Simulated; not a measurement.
Cell and atoms:

```
CELL_PARAMETERS angstrom
4.10329 0.00000 0.00000
-2.05164 6.04801 0.00000
0.00000 0.00000 25.51625
ATOMIC_POSITIONS crystal
Cu 0.35107 0.70272 0.29775
Al 0.54878 0.09811 0.31479
Al 0.77813 0.55700 0.34138
Cu 0.16355 0.32759 0.34809
Cu 0.36109 0.72262 0.39332
Al 0.98699 0.97398 0.39293
Cu 0.60826 0.21713 0.41292
Cu 0.81856 0.63758 0.44988
Al 0.19174 0.38335 0.45749
Al 0.44775 0.89549 0.47980
Cu 0.65071 0.30111 0.51160
Al 0.85793 0.71537 0.54598
Al 0.10645 0.21260 0.56749
Cu 0.48076 0.96095 0.57461
Cu 0.69374 0.38684 0.60687
Al 0.31473 0.62929 0.63076
Cu 0.93734 0.87438 0.64214
Cu 0.14092 0.28185 0.67759
Al 0.52989 0.05944 0.67616
Al 0.75754 0.51445 0.70225
```

Q: Characterise the structure given above.

A: Composition: AlCu. Cell content 10 Al, 10 Cu; Z = 10.

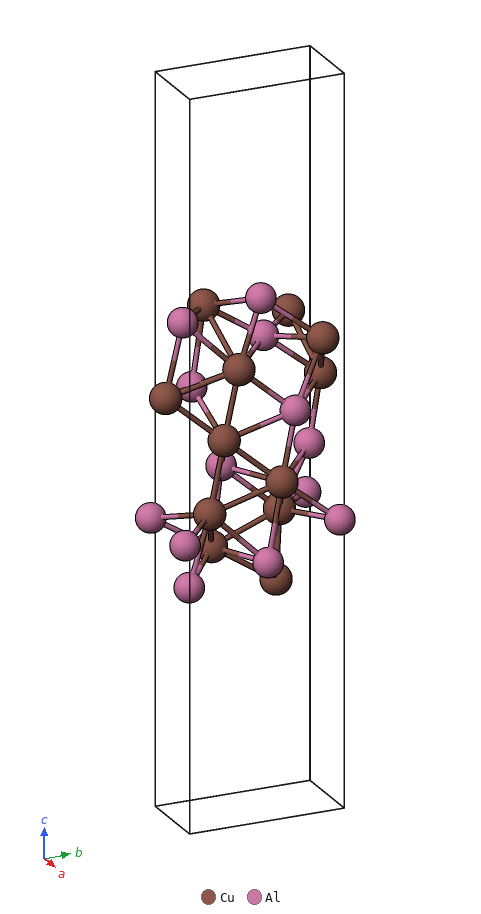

This ball-and-stick model is shown slightly off an axis. The parallelepiped is the simulation cell. Colours: aluminium pink, copper brown.

The starting point was a structure as deposited in the Crystallography Open Database, from which, or from its relaxed cell, a slab was cut. The atoms were relaxed in a fixed cell with DFT PBE, scalar-relativistic, plane waves, PAW.

Cost: the PBE relaxation behind this (20 atoms in its input) took 23 min of wall time on 2 threads of Arm Neoverse V2, with a peak memory of 2.2 GiB. The command was `dft run input.yaml --threads 2 --pin off --max-ram 5120MiB --backend cpu --events-out ev --progress --plain --runs-dir out`. The host was shared, and the program was a development build.
